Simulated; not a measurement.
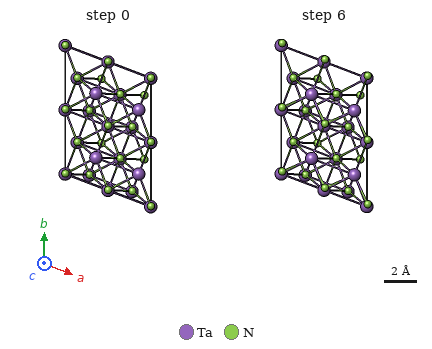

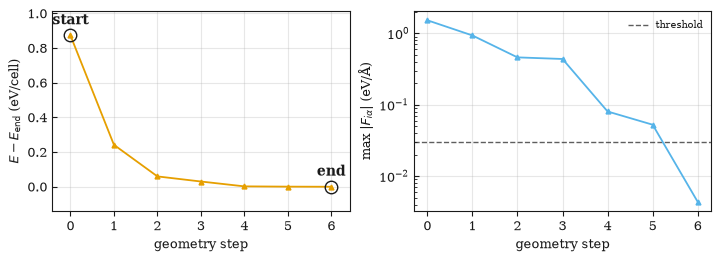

First and last geometry of a constrained relaxation of a slab of composition TaN (cut from the P-6m2 phase), with the history of the run. The picture is a ball-and-stick view of the cell of the calculation, outlined in the plane, without the vacuum (origin shifted), seen along the c axis.

Case: clean slab, lower planes held. The slab is the (1 0 1) face of TaN. 16 atoms are held fixed.

The calculation used an electronic-structure code, DFT PBE, scalar-relativistic, plane waves, PAW.

Input
```yaml
crystal:
  lattice:
    - [5.9003693593, 0.0, 0.0]
    - [-2.9501846797, 7.7265186176, 0.0]
    - [0.0, 0.0, 22.0686554067]
  atoms:
    - { symbol: Ta, position: [0.216119371, 0.9322387421, 0.3625050939] }
    - { symbol: Ta, position: [0.216119371, 0.4322387421, 0.3625050939] }
    - { symbol: Ta, position: [0.716119371, 0.9322387421, 0.3625050939] }
    - { symbol: Ta, position: [0.716119371, 0.4322387421, 0.3625050939] }
    - { symbol: "N", position: [0.8593432452, 0.7186864905, 0.3769782419] }
    - { symbol: "N", position: [0.8593432452, 0.2186864905, 0.3769782419] }
    - { symbol: "N", position: [0.3593432452, 0.7186864905, 0.3769782419] }
    - { symbol: "N", position: [0.3593432452, 0.2186864905, 0.3769782419] }
    - { symbol: Ta, position: [0.0754626163, 0.6509252326, 0.449343982] }
    - { symbol: Ta, position: [0.0754626163, 0.1509252326, 0.449343982] }
    - { symbol: Ta, position: [0.5754626163, 0.6509252326, 0.449343982] }
    - { symbol: Ta, position: [0.5754626163, 0.1509252326, 0.449343982] }
    - { symbol: "N", position: [0.7186864905, 0.437372981, 0.46381713] }
    - { symbol: "N", position: [0.7186864905, 0.937372981, 0.46381713] }
    - { symbol: "N", position: [0.2186864905, 0.437372981, 0.46381713] }
    - { symbol: "N", position: [0.2186864905, 0.937372981, 0.46381713] }
    - { symbol: Ta, position: [0.9348058615, 0.3696117231, 0.53618287] }
    - { symbol: Ta, position: [0.9348058615, 0.8696117231, 0.53618287] }
    - { symbol: Ta, position: [0.4348058615, 0.3696117231, 0.53618287] }
    - { symbol: Ta, position: [0.4348058615, 0.8696117231, 0.53618287] }
    - { symbol: "N", position: [0.5780297357, 0.1560594715, 0.550656018] }
    - { symbol: "N", position: [0.5780297357, 0.6560594715, 0.550656018] }
    - { symbol: "N", position: [0.0780297357, 0.1560594715, 0.550656018] }
    - { symbol: "N", position: [0.0780297357, 0.6560594715, 0.550656018] }
    - { symbol: Ta, position: [0.7941491068, 0.0882982135, 0.6230217581] }
    - { symbol: Ta, position: [0.7941491068, 0.5882982135, 0.6230217581] }
    - { symbol: Ta, position: [0.2941491068, 0.0882982135, 0.6230217581] }
    - { symbol: Ta, position: [0.2941491068, 0.5882982135, 0.6230217581] }
    - { symbol: "N", position: [0.437372981, 0.874745962, 0.6374949061] }
    - { symbol: "N", position: [0.437372981, 0.374745962, 0.6374949061] }
    - { symbol: "N", position: [0.937372981, 0.874745962, 0.6374949061] }
    - { symbol: "N", position: [0.937372981, 0.374745962, 0.6374949061] }
basis:
  ecutwfc: 420
kpoints:
  mp_grid: { grid: [4, 3, 1] }
hamiltonian:
  xc: pbe
scf:
  occupations: { method: gaussian, width: 0.1 }
output:
  forces: true
  eigenvalues: true
  write_density: true
  write_potential: true
  elf: true
  volumetric_format: npy
relax:
  adjacent_minimum: "off"
  f_tol: 0.03
  max_steps: 70
  constraints: [{ sites: [0, 1, 2, 3, 4, 5, 6, 7, 8, 9, 10, 11, 12, 13, 14, 15] }]
efield:
  axis: 3
  dipole_correction: true
  ramp_width: 0.04
```

Command:
```bash
dft run input.yaml --threads 4 --pin off --max-ram 12288MiB --backend cpu --events-out ev --progress --plain --runs-dir out
```

### What do the curves and the structures tell?

It converged. The energy falls by 0.873 eV per cell of the calculation in 6 geometry steps. Largest force component left free by the constraints: 1.5 eV/Å at the start, 0.0044 eV/Å at the end. The largest moves, 0.16 Å, are those of N29, N30, N31 and N32. N29 goes at 62° to the normal (−c side). Largest moves by element: N 0.16 Å, Ta 0.06 Å. The lattice vectors keep their values. Among the contacts that change: Ta25–N32 2.236 → 2.423 Å, Ta25–N29 2.236 → 2.089 Å, Ta17–N32 2.236 → 2.153 Å, Ta17–Ta26 2.950 → 2.889 Å. Among the angles between lasting bonds that change: Ta26–N30–Ta28 82.5° → 89.9°, Ta19–N30–Ta26 82.5° → 85.8°, Ta26–N30–Ta27 135.2° → 132.7°. The run took 2.3 min on 4 threads of Intel(R) Xeon(R) 6975P-C (Granite Rapids) (shared host), peak memory 3.6 GiB.
